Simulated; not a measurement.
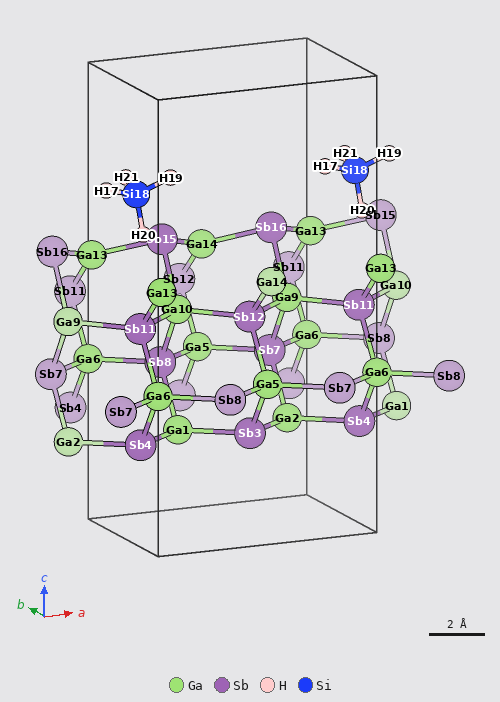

**Figure 1.** The structure as given in the input (ball-and-stick view of the cell of the calculation, with the vacuum cut short, seen slightly off an axis; neighbours outside the cell are drawn fainter; atoms are numbered from 1 in the order of the input). An atom can appear more than once, as a periodic image.

**Single-point calculation of Ga8Sb8SiH4 (part 1 of 2)**

Ga8Sb8SiH4 (slab, 21 atoms in the cell), computed with DFT PBE, scalar-relativistic, plane waves, PAW, no spin polarisation.

The structure derives from an entry of the Crystallography Open Database. It belongs to a series of runs on one base structure; here: the whole at its places in the relaxed adsorbed structure. Figures and captions count atoms from 1; the log counts them from 0 in places.

**Log**
```
Engine: dft, aarch64-unknown-linux-gnu
Pseudopotentials: kind: paw
Pseudopotential: Ga, paw, valence charge 13, recommended cutoff 420 eV (normal), Ga.paw
Pseudopotential: Sb, paw, valence charge 15, recommended cutoff 420 eV (normal), Sb.paw
Pseudopotential: H, paw, valence charge 1, recommended cutoff 420 eV (normal), H.paw
Pseudopotential: Si, paw, valence charge 4, recommended cutoff 420 eV (normal), Si.paw
Functional definition: PBE
  parameter kappa = 0.804
  parameter beta = 0.06672455060314922
  exchange = pbe_x(kappa = kappa, mu = beta*pi^2/3)
  correlation = pbe_c(beta = beta)
Crystal: 21 atoms, lattice volume = 1474.322 Å³
Basis set: ecut = 420 eV, 28803 PW (Γ), exchange–correlation on 120×90×384 points (8 copies of the dense FFT grid, shifted against one another)
Bands: 140, of which v1, the nominal top of the filled ones, is band 116 counted from 1 (115 counted from 0)
Symmetry: 1 space group operations
Space group: P1 (ITA 1), of the structure as read, at distance tolerance 1.1e-4 Å
k-points: 4 of 6 (time reversal used)
Non-local potential: Ga, projectors of the file, l = 0: 2, l = 1: 2, l = 2: 3, l = 3: 1
Non-local potential: Sb, projectors of the file, l = 0: 2, l = 1: 2, l = 2: 2, l = 3: 2
Non-local potential: H, projectors of the file, l = 0: 2, l = 1: 1
Non-local potential: Si, projectors of the file, l = 0: 2, l = 1: 2, l = 2: 2
PAW form: soft (Blöchl's): semilocal exchange-correlation on the pseudo side does not see the compensation charge
PAW one-centre angular grid: Ga, 590 points (default); XC on 64 Gauss nodes
PAW one-centre angular grid: Sb, 590 points (default); XC on 64 Gauss nodes
PAW one-centre angular grid: H, 110 points (default); XC on 64 Gauss nodes
PAW one-centre angular grid: Si, 110 points (default); XC on 64 Gauss nodes
Initial density: superposition of atomic densities (neutral atoms: chi_scale 0, normalization atom), corrected by the library's trained network
Initial wavefunctions: pseudopotential atomic-orbital guess
Functional: x = pbe(κ = 0.804, μ = 0.2195149727645171), c = pbe(β = 0.06672455060314922)
SCF iter   1: F=—  HF=-82837.562727 eV  |F-HF|=—  |Δ(HF+E_count)|=         —  Δρ=1.94e-3  dr2=2.31e-1  ethr=1.77e-3  p=0.003 e·Å  D=4.27e-4 V/Å  ΔV_dip=-0.01 eV  dr2_dipole=8.43e-6  V_vac-E_F(+/−)=4.52/4.53 eV  ⟨swp⟩=7.2  Hψ=2242  notcnv=0  defer=16
efield: sawtooth ramp at fractional position 0.9658 (placed from the atoms, in the widest stretch of the axis that holds none; the zero of the levels goes with the place), width 0.0400; the density the first Hamiltonian is built on has a dipole p = 0.003 e·Å; the dipole correction subtracts the counter field D = 4.27e-4 V/Å, which shifts the + side's vacuum level by -0.01 eV against the − side's; the planar-averaged density in the ramp window peaks in size at 2.5e-6 e/Å³
preconditioner: auto → Resta (q_TF=auto, 2.005 Å⁻¹)  ε∞=1.9  [insulator: Δε(μ)=0.379 eV  Ē_g=12.924 eV  σ=0.100 eV  W_gap=0.99  n_scr=194 (ndim 8)  ℏωp=11.9 eV  f_vac=0.595  D(μ)=0.15/eV (n_scr^D=0)  ε∞_Penn≈1.9  vacuum switching on, ρ_ref=1.2e-2 e/Å³]
SCF iter   2: F=—  HF=-82837.507363 eV  |F-HF|=—  |Δ(HF+E_count)|=   5.54e-2  Δρ=8.76e-4  dr2=9.82e-2  ethr=9.94e-5  p=0.036 e·Å  D=4.41e-3 V/Å  ΔV_dip=-0.12 eV  dr2_dipole=4.43e-2  V_vac-E_F(+/−)=4.30/4.42 eV  ⟨swp⟩=2.0  Hψ=785  notcnv=0  defer=55
preconditioner: auto → LDOS  [insulator: Δε(μ)=0.319 eV  Ē_g=12.910 eV  σ=0.100 eV  W_gap=0.97  n_scr=194 (ndim 8)  ℏωp=11.9 eV  f_vac=0.595  D(μ)=0.56/eV (n_scr^D=2)  ε∞_Penn≈1.9  β→1.0]
SCF iter   3: F=—  HF=-82837.502805 eV  |F-HF|=—  |Δ(HF+E_count)|=   4.56e-3  Δρ=5.28e-4  dr2=2.71e-2  ethr=4.23e-5  p=0.157 e·Å  D=1.93e-2 V/Å  ΔV_dip=-0.52 eV  dr2_dipole=1.01e-2  V_vac-E_F(+/−)=3.94/4.46 eV  ⟨swp⟩=2.0  Hψ=659  notcnv=0  defer=55
SCF iter   4: F=—  HF=-82837.500523 eV  |F-HF|=—  |Δ(HF+E_count)|=   2.28e-3  Δρ=2.08e-4  dr2=3.64e-3  ethr=1.17e-5  p=0.129 e·Å  D=1.59e-2 V/Å  ΔV_dip=-0.43 eV  dr2_dipole=5.42e-4  V_vac-E_F(+/−)=4.03/4.46 eV  ⟨swp⟩=2.0  Hψ=718  notcnv=0  defer=59
SCF iter   5: F=—  HF=-82837.500296 eV  |F-HF|=—  |Δ(HF+E_count)|=   2.27e-4  Δρ=8.82e-5  dr2=7.72e-4  ethr=1.57e-6  p=0.129 e·Å  D=1.58e-2 V/Å  ΔV_dip=-0.43 eV  dr2_dipole=2.27e-4  V_vac-E_F(+/−)=4.02/4.45 eV  ⟨swp⟩=2.0  Hψ=611  notcnv=0  defer=59
SCF iter   6: F=—  HF=-82837.500253 eV  |F-HF|=—  |Δ(HF+E_count)|=   4.31e-5  Δρ=2.67e-5  dr2=3.28e-5  ethr=3.33e-7  p=0.125 e·Å  D=1.53e-2 V/Å  ΔV_dip=-0.41 eV  dr2_dipole=7.17e-6  V_vac-E_F(+/−)=4.03/4.44 eV  ⟨swp⟩=2.0  Hψ=580  notcnv=0  defer=59
SCF iter   7: F=—  HF=-82837.500243 eV  |F-HF|=—  |Δ(HF+E_count)|=   1.05e-5  Δρ=9.38e-6  dr2=1.70e-6  ethr=1.41e-8  p=0.124 e·Å  D=1.53e-2 V/Å  ΔV_dip=-0.41 eV  dr2_dipole=6.26e-8  V_vac-E_F(+/−)=4.03/4.44 eV  ⟨swp⟩=2.0  Hψ=786  notcnv=0  defer=59
SCF iter   8: F=—  HF=-82837.500246 eV  |F-HF|=—  |Δ(HF+E_count)|=   2.88e-6  Δρ=4.12e-6  dr2=4.41e-7  ethr=7.32e-10  p=0.124 e·Å  D=1.53e-2 V/Å  ΔV_dip=-0.41 eV  dr2_dipole=2.29e-9  V_vac-E_F(+/−)=4.03/4.44 eV  ⟨swp⟩=2.0  Hψ=897  notcnv=0  defer=59
SCF iter   9: F=-82837.500246 eV  HF=-82837.500246 eV  |F-HF|=2.98e-8  |Δ(HF+E_count)|=   2.51e-7  Δρ=1.20e-6  dr2=4.29e-8  ethr=4.31e-11  p=0.124 e·Å  D=1.52e-2 V/Å  ΔV_dip=-0.41 eV  dr2_dipole=4.70e-10  V_vac-E_F(+/−)=4.03/4.44 eV  ⟨swp⟩=13.8  Hψ=3287  notcnv=0
SCF 1 converged in 9 iterations: F = -82837.500246 eV  dr2 = 4.29e-8
  greatest PAW one-centre occupation: 0.995 electrons in one spin orbital (limit 2), on the Sb atom at site 14 (counted from 0), in its partial waves of l = 2
```

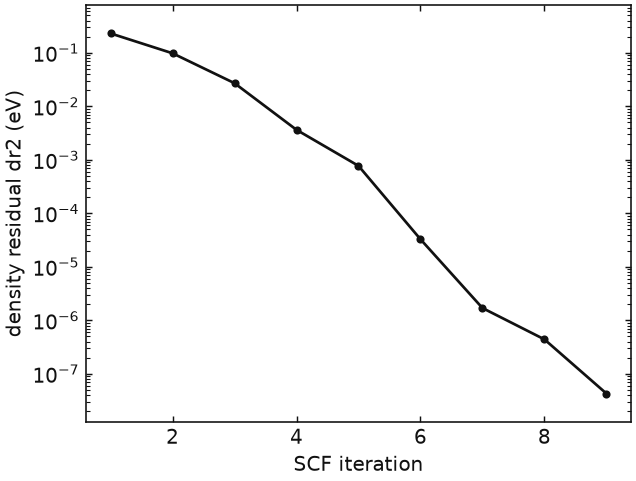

**Figure 2.** Convergence of the self-consistent field: density residual dr2 against the SCF iteration. The residual falls at every step.

```
SCF converged after 9 iterations
Free energy (F): -82837.500246 eV
Harris-Foulkes:  -82837.500246 eV  (|F-HF|=2.98e-8)
Internal energy: -82837.497870 eV  (E = F + TS)
E sigma→0 (E₀):  -82837.499058 eV
Entropy (-TS):   -0.002376 eV (-0.113 meV/atom)
Fermi energy:    -0.324764 eV
Dipole field:    D = 0.015239 V/Å  (p = 0.124162 e·Å, saw-weighted, corrected)
Work function:   Φ+ = 4.0313 eV   Φ− = 4.4428 eV
Levels:          The Fermi level and band energies are counted from a zero that moves with the ramp; work functions are not
--- Per-component energies (eV) ---
  E_band       = -3897.029362
  E_kinetic    = 2661.562449
  E_local      = -206895.108401  (includes V_loc(G=0)·N_el)
  E_nonlocal   = 6320.754574
  E_hartree    = 101281.123794
  E_xc         = -1740.784274
  E_vxc        = -1311.251014  (∫ρ·V_xc dr)
  E_paw        = -53022.012417  (= ΣΔE_a)
  E_vpaw       = -7240.886819  (= ΣTr[D̂ρ^β])
  E_aug_tail   = -0.005984  (compensation charges beyond the density's cutoff)
  E_efield     = 0.000946  (sawtooth field / dipole correction)
  E_vefield    = 5.672966  (∫n·V_field dr)
  E_ewald      = 68556.971443
  E_smearing   = -0.002376  (= −TS)
  E_closure    = 0.000000  (closes the sum)
  Σ components = -82837.500246   (vs F -82837.500246, Δ=0.00e0)
--- Forces (eV/Å), atoms counted from 1 ---
  atom   1  Ga    -0.00187144    -0.71683175     1.00809234
  atom   2  Ga     0.00188427    -0.71697539     1.00732905
  atom   3  Sb     0.00036061     0.12146977    -1.07669835
  atom   4  Sb    -0.00012783     0.11481029    -1.08141045
  atom   5  Ga    -0.00148898     0.25761443     0.23925685
  atom   6  Ga     0.00164629     0.24658904     0.21908791
  atom   7  Sb     0.00021326     0.34568583    -0.15884123
  atom   8  Sb     0.00028308     0.34459839    -0.15796036
  atom   9  Ga    -0.00396391    -0.00034182    -0.00205706
  atom  10  Ga     0.00396381    -0.00010576    -0.00126269
  atom  11  Sb    -0.00004963     0.00402280     0.00136297
  atom  12  Sb     0.00030612    -0.00243898    -0.00183074
  atom  13  Ga     0.00016510    -0.00141903     0.00791583
  atom  14  Ga    -0.00003179     0.00255250    -0.00569724
  atom  15  Sb    -0.00596179    -0.00016347     0.00092383
  atom  16  Sb     0.00651086     0.00022609     0.00162011
  atom  17  H      0.00191678     0.00454244    -0.00078668
  atom  18  Si    -0.00000181    -0.00636679    -0.00357148
  atom  19  H     -0.00610342     0.00490497    -0.00227473
  atom  20  H      0.00114886    -0.00183500     0.00347473
  atom  21  H      0.00119937    -0.00057368     0.00337968
  max |Σ_I F_I| component: 5.23e-5 eV/Å
--- Band table (eV) ---
  k-point 0: bands = ["-29.0792", "-29.0783", "-29.0738", "-29.0723", "-29.0722", "-29.0686", "-29.0666", "-29.0659", "-29.0580", "-29.0565", "-29.0558", "-29.0552", "-29.0545", "-29.0505", "-29.0503", "-29.0458", "-29.0363", "-29.0294", "-29.0253", "-29.0197", "-28.8246", "-28.8215", "-28.8103", "-28.8089", "-28.7828", "-28.7814", "-28.7746", "-28.7739", "-28.7616", "-28.7603", "-28.6480", "-28.6428", "-28.6420", "-28.6375", "-28.5561", "-28.5503", "-28.5303", "-28.5251", "-28.5113", "-28.5054", "-15.5065", "-15.4980", "-15.4567", "-15.4509", "-15.4445", "-15.4405", "-15.4277", "-15.4275", "-15.4241", "-15.4198", "-15.4015", "-15.3889", "-15.3783", "-15.3636", "-15.3525", "-15.3519", "-15.3402", "-15.3281", "-15.3233", "-15.3153", "-15.3143", "-15.3112", "-15.3093", "-15.3070", "-15.2982", "-15.2955", "-15.2876", "-15.2873", "-15.2818", "-15.2807", "-15.2095", "-15.2029", "-15.2023", "-15.1926", "-15.1889", "-15.1703", "-15.1611", "-15.1569", "-15.1511", "-15.1436", "-11.1655", "-10.3780", "-9.9448", "-9.8155", "-9.7485", "-9.4577", "-9.1789", "-9.1250", "-8.9623", "-6.7070", "-6.5469", "-6.4985", "-6.0070", "-5.9030", "-5.8949", "-5.0401", "-4.9161", "-4.8825", "-4.3670", "-3.3798", "-3.2165", "-3.0045", "-2.9427", "-2.7410", "-2.5742", "-2.4748", "-2.4552", "-2.2420", "-2.1698", "-1.7861", "-1.5693", "-1.5642", "-0.9565", "-0.8501", "-0.7932", "-0.4716", "-0.0678", "0.0191", "0.5252", "0.7870", "0.9123", "1.1047", "1.2884", "1.3519", "1.7524", "1.8636", "1.9104", "1.9778", "2.4038", "2.4201", "2.8205", "2.8837", "3.0487", "3.2676", "3.3831", "3.4208", "3.5059", "3.7507", "3.8734", "3.9030"]
```

Run time: the PBE single point behind this (21 atoms in its input) took 38 s of wall time on 4 threads of Arm Neoverse V1, with a peak memory of 3.2 GiB. Command: `dft run input.yaml --threads 4 --pin off --max-ram 10240MiB --backend cpu --events-out ev --progress --plain --runs-dir out`. The host was shared, and the program was a development build.
